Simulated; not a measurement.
MoP: several calculations on one system

### Relaxation

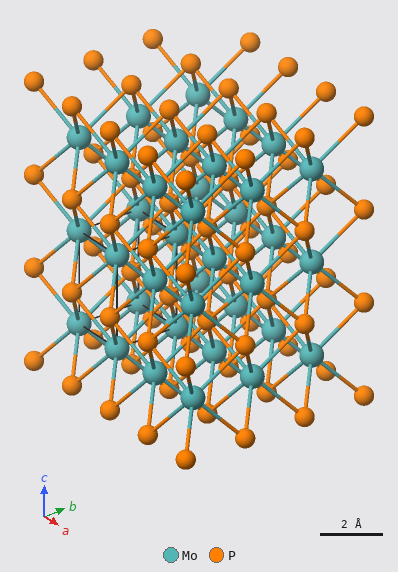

Starting structure of solid MoP (set up in P-6m2). Style: ball-and-stick. Shown: the cell of the calculation, repeated 3 × 2 × 2 with one cell outlined, slightly off an axis.

Case: volume × 0.97, shape and atoms relaxed.

These are results of DFT PBE, scalar-relativistic, plane waves, PAW, not measurements.

Input
```yaml
crystal:
  lattice:
    - [3.2083030608, 0.0, 0.0]
    - [-1.6041515304, 2.7784719537, 0.0]
    - [0.0, 0.0, 3.1629494378]
  atoms:
    - { symbol: Mo, position: [0.0, 0.0, 0.0] }
    - { symbol: P, position: [0.3333333333, 0.6666666667, 0.5] }
basis:
  ecutwfc: 420
kpoints:
  mp_grid: { grid: [18, 18, 14] }
hamiltonian:
  xc: pbe
scf:
  occupations: { method: gaussian, width: 0.1 }
output:
  forces: true
  stress: true
  eigenvalues: true
relax:
  adjacent_minimum: "off"
  f_tol: 0.01
  max_steps: 30
  cell: { stress_tol: 0.1, fix: [volume] }
```

Run as
```bash
dft run input.yaml --threads 1 --pin off --max-ram 2560MiB --backend cpu --events-out ev --progress --plain --runs-dir out
```

Where does the relaxation end?

The atoms keep their places relative to the cell (all moves are under 0.005 Å). The drawn cell changes at constant volume: a = b 3.208 → 3.201 Å (−0.2 %), c 3.163 → 3.177 Å (+0.4 %). The space group stays P-6m2 (No. 187). The energy falls by 0.4 meV per atom in 1 accepted move (3 points after the start). All forces vanish by symmetry, so only the cell relaxes. Pressure: 7.26 GPa at the start and 6.98 GPa at the end. The line search rejected the trial step at point 1 of the run, counted from 0. The SCF was repeated once at an unchanged geometry on a basis and grid sized afresh for the cell, which shifted the energy by less than 0.05 meV per atom at most.

Step by step:

```csv
step,"E − E(0), meV/atom","pressure, GPa",note
0,0.00,7.26,
1,0.02,6.71,rejected
2,-0.37,6.98,
3,-0.38,6.98,"same geometry, new basis"
```

### Relaxation

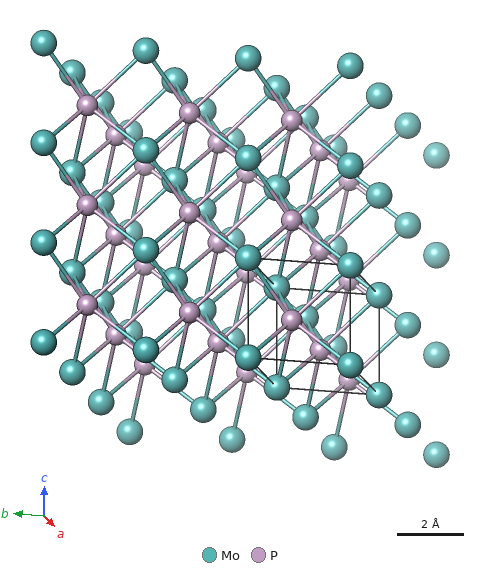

Starting structure of a crystal of MoP (set up in P-6m2). The picture is a ball-and-stick view of the cell of the calculation, repeated 3 × 3 × 3 with one cell outlined, seen from a free direction.

These are results of DFT PBE, scalar-relativistic, plane waves, PAW, not measurements.

Input file:
```yaml
crystal:
  lattice:
    - [3.223, 0.0, 0.0]
    - [-1.6115, 2.7911998764, 0.0]
    - [0.0, 0.0, 3.191]
  atoms:
    - { symbol: Mo, position: [0.0, 0.0, 0.0] }
    - { symbol: P, position: [0.3333333333, 0.6666666667, 0.5] }
basis:
  ecutwfc: 420
kpoints:
  mp_grid: { grid: [18, 18, 14] }
hamiltonian:
  xc: pbe
scf:
  occupations: { method: gaussian, width: 0.1 }
output:
  forces: true
  stress: true
  eigenvalues: true
  write_density: true
  write_potential: true
  elf: true
  volumetric_format: npy
relax:
  adjacent_minimum: "off"
  f_tol: 0.005
  max_steps: 80
  cell: { stress_tol: 0.05 }
```

Launched with:
```bash
dft run input.yaml --threads 1 --pin off --max-ram 2560MiB --backend cpu --events-out ev --progress --plain --runs-dir out
```

Q: Where does the relaxation end?

A: The atoms keep their places relative to the cell (all moves are under 0.005 Å). Cell: a = b 3.223 → 3.241 Å (+0.6 %), c 3.191 → 3.195 Å (+0.1 %). Volume +1.3 %. Among the contacts that change: Mo1–P2 2.451 → 2.460 Å. The space group stays P-6m2 (No. 187). Over 2 accepted moves (3 points after the start) the energy falls by 1.5 meV per atom. All forces vanish by symmetry, so only the cell relaxes. Pressure: 2.69 GPa at the start and −0.01 GPa at the end. The SCF was repeated once at an unchanged geometry on a basis and grid sized afresh for the cell, which shifted the energy by less than 0.05 meV per atom at most. The run took 64 s on 1 thread of Arm Neoverse V1, on a shared host, peak memory 0.44 GiB.

### A change

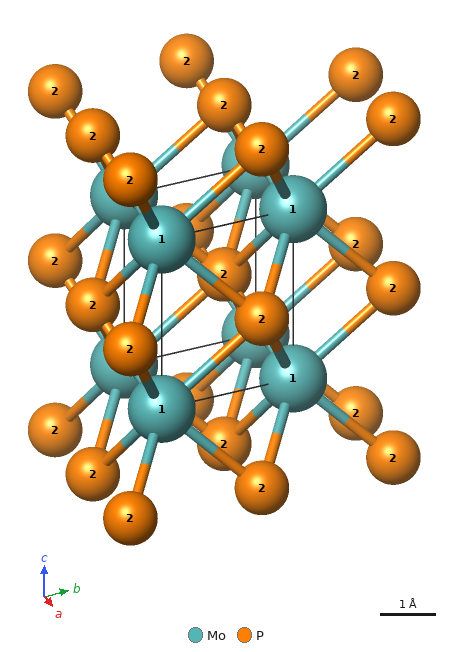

This is a crystal of MoP (set up in P-6m2). Style: ball-and-stick. Shown: the cell of the calculation, slightly off an axis.

All numbers below come from an electronic-structure code, DFT PBE, scalar-relativistic, plane waves, PAW. Settings: plane-wave cutoff 420 eV; k-point mesh 18 × 18 × 14; occupations gaussian; smearing width 0.1 eV; no spin polarisation.

Change: The volume is changed by +3.0 %. The cell's shape and the atoms are relaxed at that volume.

Input file:
```yaml
crystal:
  lattice:
    - [3.2731347312, 0.0, 0.0]
    - [-1.6365673656, 2.8346178273, 0.0]
    - [0.0, 0.0, 3.2268646265]
  atoms:
    - { symbol: Mo, position: [0.0, 0.0, 0.0] }
    - { symbol: P, position: [0.3333333333, 0.6666666667, 0.5] }
basis:
  ecutwfc: 420
kpoints:
  mp_grid: { grid: [18, 18, 14] }
hamiltonian:
  xc: pbe
scf:
  occupations: { method: gaussian, width: 0.1 }
output:
  forces: true
  stress: true
  eigenvalues: true
relax:
  adjacent_minimum: "off"
  f_tol: 0.01
  max_steps: 30
  cell: { stress_tol: 0.1, fix: [volume] }
```

Run as
```bash
dft run input.yaml --threads 1 --pin off --max-ram 2560MiB --backend cpu --events-out ev --progress --plain --runs-dir out
```

Q: What is the effect?

A: Cell: a = b 3.241 → 3.280 Å (+1.2 %), c 3.195 → 3.214 Å (+0.6 %). Volume +3.0 %. No atom moves by more than 0.005 Å relative to the cell. Some distances before and after: Mo–P 2.460 → 2.484 Å. The space group stays P-6m2 (No. 187). It costs 8.4 meV per atom. Pressure: 0.0 GPa before, −6.0 GPa after.
